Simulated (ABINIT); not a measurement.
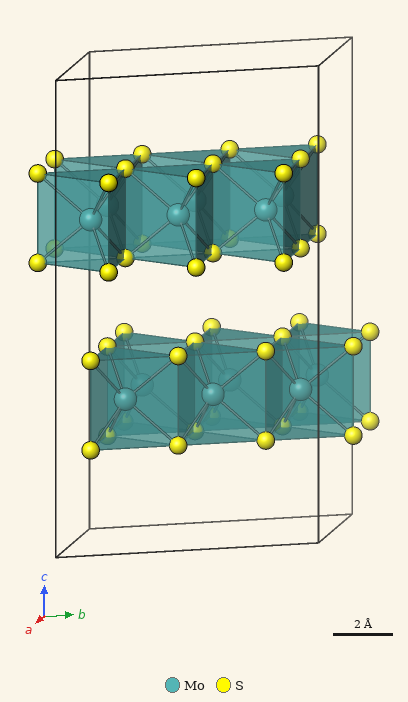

Fig. 1: The structure as given in the input (polyhedral view of the 2 × 3 repeat of the cell, with the vacuum cut short, seen slightly off an axis; polyhedra are completed across the faces of the cell). An atom can appear more than once, as a periodic image.

**Run report: MoS₂, optical-spectrum calculation (part 1 of 2)**

The run: optical-spectrum calculation of MoS₂ (P-3m1, 6 atoms in the cell). Method and program: Kohn-Sham DFT of a periodic cell, LDA, PseudoDojo NC SR LDA v0.4.1 standard, no spin polarisation (ABINIT 10.8.3).

The structure derives from a Materials Project entry.

**Log**
```
.Version 10.8.3 of ABINIT
 DATASET    1 : space group P-3 m 1 (#164); Bravais hP (primitive hexag.)
================================================================================
 Values of the parameters that define the memory need for DATASET  1.
     intxc =       0    ionmov =       0      iscf =       7    lmnmax =       6
     lnmax =       6     mgfft =     225  mpssoang =       3    mqgrid =   10907
     natom =       6  nloc_mem =       1    nspden =       1   nspinor =       1
    nsppol =       1      nsym =      12    n1xccc =    2501    ntypat =       2
    occopt =       1   xclevel =       1
       mpw =       12744          nfft =      291600          nkpt =          31
================================================================================
================================================================================

 DATASET    2 : space group P-3 m 1 (#164); Bravais hP (primitive hexag.)
================================================================================
 Values of the parameters that define the memory need for DATASET  2.
     intxc =       0    ionmov =       0      iscf =      -2    lmnmax =       6
     lnmax =       6     mgfft =     225  mpssoang =       3    mqgrid =   10907
     natom =       6  nloc_mem =       1    nspden =       1   nspinor =       1
    nsppol =       1      nsym =      12    n1xccc =    2501    ntypat =       2
    occopt =       1   xclevel =       1
       mpw =       12744          nfft =      291600          nkpt =          31
================================================================================
================================================================================

 DATASET    3 : space group P-3 m 1 (#164); Bravais hP (primitive hexag.)
================================================================================
 Values of the parameters that define the memory need for DATASET  3.
     intxc =       0    ionmov =       0      iscf =       7    lmnmax =       6
     lnmax =       6     mgfft =     225  mpssoang =       3    mqgrid =   10907
     natom =       6  nloc_mem =       1    nspden =       1   nspinor =       1
    nsppol =       1      nsym =      12    n1xccc =    2501    ntypat =       2
    occopt =       1   xclevel =       1
       mpw =       12744          nfft =      291600          nkpt =          31
================================================================================
================================================================================

--------------------------------------------------------------------------------
------------- Echo of variables that govern the present computation ------------
--------------------------------------------------------------------------------
 -outvars: echo values of preprocessed input variables --------
            acell      6.0179111844E+00  6.0179111844E+00  4.0951375595E+01 Bohr
              amu      9.59400000E+01  3.20660000E+01
           diemac      6.00000000E+00
             ecut      3.50000000E+01 Hartree
           getden1          0
           getden2          1
           getden3          0
           getwfk1          0
           getwfk2          0
           getwfk3          2
             iscf1          7
             iscf2         -2
             iscf3          7
              ixc           7
           jdtset        1    2    3
         kptrlatt       12    0    0      0   12    0      0    0    2
          kptrlen      7.22149342E+01
            natom           6
            nband1         26
            nband2         38
            nband3         34
           nbdbuf1          0
           nbdbuf2          4
           nbdbuf3          0
           ndtset           3
            ngfft          36      36     225
             nkpt          31
            nstep1         80
            nstep2        120
            nstep3         80
             nsym          12
           ntypat           2
        optdriver1          0
        optdriver2          0
        optdriver3          8
           prtden1          1
           prtden2          0
           prtden3          1
        prtebands           0
           prteig           0
           prtevk1          0
           prtevk2          0
           prtevk3          1
            prtwf1          0
            prtwf2          1
            prtwf3          1
            rprim      1.0000000000E+00  0.0000000000E+00  0.0000000000E+00
                      -5.0000000000E-01  8.6602540380E-01  0.0000000000E+00
                       0.0000000000E+00  0.0000000000E+00  1.0000000000E+00
           shiftk      0.00000000E+00  0.00000000E+00  5.00000000E-01
          spgroup         164
           tolvrs1     1.00000000E-12
           tolvrs2     0.00000000E+00
           tolvrs3     0.00000000E+00
           tolwfr1     0.00000000E+00
           tolwfr2     1.00000000E-12
           tolwfr3     0.00000000E+00
            typat      1  1  2  2  2  2
         wfk_task1          0
         wfk_task2          0
         wfk_task3          7
           xangst      1.9408109018E-17  1.8385958657E+00  1.8445097304E+01
                       1.5922707269E+00  9.1929793283E-01  3.2254374013E+00
                       1.5922707269E+00  9.1929793283E-01  1.6894899071E+01
                       1.9408109018E-17  1.8385958657E+00  1.6740704765E+00
                       1.5922707269E+00  9.1929793283E-01  1.9996464229E+01
                       1.9408109018E-17  1.8385958657E+00  4.7756356342E+00
            xcart      3.6676010666E-17  3.4744426423E+00  3.4856182270E+01
                       3.0089555922E+00  1.7372213212E+00  6.0951933247E+00
                       3.0089555922E+00  1.7372213212E+00  3.1926732169E+01
                       3.6676010666E-17  3.4744426423E+00  3.1635347161E+00
                       3.0089555922E+00  1.7372213212E+00  3.7787840879E+01
                       3.6676010666E-17  3.4744426423E+00  9.0246434257E+00
             xred      3.3333333333E-01  6.6666666667E-01  8.5116023000E-01
                       6.6666666667E-01  3.3333333333E-01  1.4883977000E-01
                       6.6666666667E-01  3.3333333333E-01  7.7962539000E-01
                       3.3333333333E-01  6.6666666667E-01  7.7251000000E-02
                       6.6666666667E-01  3.3333333333E-01  9.2274900000E-01
                       3.3333333333E-01  6.6666666667E-01  2.2037461000E-01
            znucl       42.00000   16.00000

================================================================================

 chkinp: Checking input parameters for consistency, jdtset=   1.

 chkinp: Checking input parameters for consistency, jdtset=   2.

 chkinp: Checking input parameters for consistency, jdtset=   3.

================================================================================
== DATASET  1 ==================================================================

--- !DatasetInfo
iteration_state: {dtset: 1, }
dimensions: {natom: 6, nkpt: 31, mband: 26, nsppol: 1, nspinor: 1, nspden: 1, mpw: 12744, }
cutoff_energies: {ecut:  35.0, pawecutdg:  -1.0, }
electrons: {nelect:   5.20000000E+01, charge:   0.00000000E+00, occopt:   1.00000000E+00, tsmear:   1.00000000E-02, }
meta: {optdriver: 0, ionmov: 0, optcell: 0, iscf: 7, paral_kgb: 0, }
...

 Exchange-correlation functional for the present dataset will be:
  LDA: Perdew-Wang 92 LSD fit to Ceperley-Alder data - ixc=7
  J.P.Perdew and Y.Wang, PRB 45, 13244 (1992)

 Real(R)+Recip(G) space primitive vectors, cartesian coordinates (Bohr,Bohr^-1):
 R(1)=  6.0179112  0.0000000  0.0000000  G(1)=  0.1661706  0.0959386  0.0000000
 R(2)= -3.0089556  5.2116640  0.0000000  G(2)=  0.0000000  0.1918773  0.0000000
 R(3)=  0.0000000  0.0000000 40.9513756  G(3)=  0.0000000  0.0000000  0.0244192
 Unit cell volume ucvol=  1.2843715E+03 bohr^3
 Angles (23,13,12)=  9.00000000E+01  9.00000000E+01  1.20000000E+02 degrees

 getcut: wavevector=  0.0000  0.0000  0.0000  ngfft=  36  36 225
         ecut(hartree)=     35.000   => boxcut(ratio)=   2.05391

--- Pseudopotential description ------------------------------------------------
- pspini: atom type   1  psp file is ./Mo.upf
  42.00000  14.00000  180309                  znucl, zion, pspdat
12 -1012 2 -1 1602                            pspcod,pspxc,lmax,lloc,mmax
     nproj     2     2     2

- pspini: atom type   2  psp file is ./S.upf
  16.00000   6.00000  180309                  znucl, zion, pspdat
12 -1012 2 -1 1132                            pspcod,pspxc,lmax,lloc,mmax
     nproj     2     2     2

   3.44925836E+03                                ecore*ucvol(ha*bohr**3)
--------------------------------------------------------------------------------

================================================================================

--- !BeginCycle
iteration_state: {dtset: 1, }
solver: {iscf: 7, nstep: 80, nline: 4, wfoptalg: 0, }
tolerances: {tolvrs: 1.00E-12, }
...

     iter   Etot(hartree)      deltaE(h)  residm     vres2
 ETOT  1  -184.00730317684    -1.840E+02 1.062E-01 1.034E+04
 ETOT  2  -177.80781639251     6.199E+00 3.924E-02 1.313E+05
 ETOT  3  -185.01485410368    -7.207E+00 6.622E-02 3.029E+03
 ETOT  4  -185.15829907795    -1.434E-01 2.409E-02 6.980E+02
 ETOT  5  -185.18015517797    -2.186E-02 1.329E-03 5.266E+01
 ETOT  6  -185.18240063000    -2.245E-03 1.011E-04 2.039E+01
 ETOT  7  -185.18249015055    -8.952E-05 2.442E-05 3.264E+01
 ETOT  8  -185.18272428660    -2.341E-04 6.759E-06 4.417E+00
 ETOT  9  -185.18292347704    -1.992E-04 2.181E-06 4.938E-01
 ETOT 10  -185.18292718084    -3.704E-06 6.333E-07 2.009E-02
 ETOT 11  -185.18292786251    -6.817E-07 2.596E-07 1.830E-02
 ETOT 12  -185.18292795522    -9.271E-08 8.258E-08 1.964E-03
 ETOT 13  -185.18292798226    -2.704E-08 3.212E-08 1.378E-04
 ETOT 14  -185.18292798718    -4.921E-09 1.087E-08 2.909E-05
 ETOT 15  -185.18292798850    -1.323E-09 3.971E-09 9.435E-06
 ETOT 16  -185.18292798899    -4.858E-10 1.438E-09 6.371E-07
 ETOT 17  -185.18292798908    -9.305E-11 5.103E-10 6.250E-07
 ETOT 18  -185.18292798912    -3.766E-11 1.877E-10 1.278E-07
 ETOT 19  -185.18292798921    -9.268E-11 6.549E-11 4.831E-08
 ETOT 20  -185.18292798918     3.766E-11 2.502E-11 3.583E-10
 ETOT 21  -185.18292798921    -3.055E-11 8.450E-12 1.645E-09
 ETOT 22  -185.18292798917     3.172E-11 3.341E-12 1.214E-10
 ETOT 23  -185.18292798923    -5.721E-11 1.090E-12 2.135E-11
 ETOT 24  -185.18292798919     4.528E-11 4.475E-13 1.360E-11
 ETOT 25  -185.18292798917     1.634E-11 1.403E-13 7.443E-13

 At SCF step   25       vres2   =  7.44E-13 < tolvrs=  1.00E-12 =>converged.

 Cartesian components of stress tensor (hartree/bohr^3)
  sigma(1 1)=  1.33691740E-04  sigma(3 2)=  0.00000000E+00
  sigma(2 2)=  1.33691740E-04  sigma(3 1)=  0.00000000E+00
  sigma(3 3)=  8.03088112E-05  sigma(2 1)=  0.00000000E+00

--- !ResultsGS
iteration_state: {dtset: 1, }
comment   : Summary of ground state results
lattice_vectors:
- [  6.0179112,   0.0000000,   0.0000000, ]
- [ -3.0089556,   5.2116640,   0.0000000, ]
- [  0.0000000,   0.0000000,  40.9513756, ]
lattice_lengths: [   6.01791,    6.01791,   40.95138, ]
lattice_angles: [ 90.000,  90.000, 120.000, ] # degrees, (23, 13, 12)
lattice_volume:   1.2843715E+03
convergence: {deltae:  1.634E-11, res2:  7.443E-13, residm:  1.403E-13, diffor: null, }
etotal    :  -1.85182928E+02
entropy   :   0.00000000E+00
fermie    :   7.20154507E-02
cartesian_stress_tensor: # hartree/bohr^3
- [  1.33691740E-04,   0.00000000E+00,   0.00000000E+00, ]
- [  0.00000000E+00,   1.33691740E-04,   0.00000000E+00, ]
- [  0.00000000E+00,   0.00000000E+00,   8.03088112E-05, ]
pressure_GPa:  -3.4098E+00
xred      :
- [  3.3333E-01,   6.6667E-01,   8.5116E-01, Mo]
- [  6.6667E-01,   3.3333E-01,   1.4884E-01, Mo]
- [  6.6667E-01,   3.3333E-01,   7.7963E-01,  S]
- [  3.3333E-01,   6.6667E-01,   7.7251E-02,  S]
- [  6.6667E-01,   3.3333E-01,   9.2275E-01,  S]
- [  3.3333E-01,   6.6667E-01,   2.2037E-01,  S]
cartesian_forces: # hartree/bohr
- [  2.68463107E-28,   1.18831223E-27,   1.63728466E-04, ]
- [  6.26413916E-28,  -1.08498073E-27,  -1.63728466E-04, ]
- [ -8.94877023E-29,  -5.16657490E-29,   7.19738838E-03, ]
- [ -4.47438512E-28,   1.54997247E-28,   5.62906699E-03, ]
- [ -4.47438512E-28,  -2.58328745E-28,  -5.62906699E-03, ]
- [  8.94877023E-29,   5.16657490E-29,  -7.19738838E-03, ]
force_length_stats: {min:   1.63728466E-04, max:   7.19738838E-03, mean:   4.33006128E-03, }
...

 Integrated electronic density in atomic spheres:
 ------------------------------------------------
 Atom  Sphere_radius  Integrated_density
    1        2.00000         10.50495550
    2        2.00000         10.50495550
    3        2.00000          3.92021427
    4        2.00000          3.91927518
    5        2.00000          3.91927518
    6        2.00000          3.92021427
================================================================================

 ----iterations are completed or convergence reached----

 Mean square residual over all n,k,spin=   27.928E-17; max=  14.031E-14
 reduced coordinates (array xred) for    6 atoms
       0.333333333333      0.666666666667      0.851160230000
       0.666666666667      0.333333333333      0.148839770000
       0.666666666667      0.333333333333      0.779625390000
       0.333333333333      0.666666666667      0.077251000000
       0.666666666667      0.333333333333      0.922749000000
       0.333333333333      0.666666666667      0.220374610000
 rms dE/dt=  1.2475E-01; max dE/dt=  2.9474E-01; dE/dt below (all hartree)
    1      -0.000000000000     -0.000000000000     -0.006704905895
    2      -0.000000000000      0.000000000000      0.006704905895
    3       0.000000000000      0.000000000000     -0.294742954731
    4       0.000000000000     -0.000000000000     -0.230518036690
    5       0.000000000000      0.000000000000      0.230518036690
    6      -0.000000000000      0.000000000000      0.294742954731
```
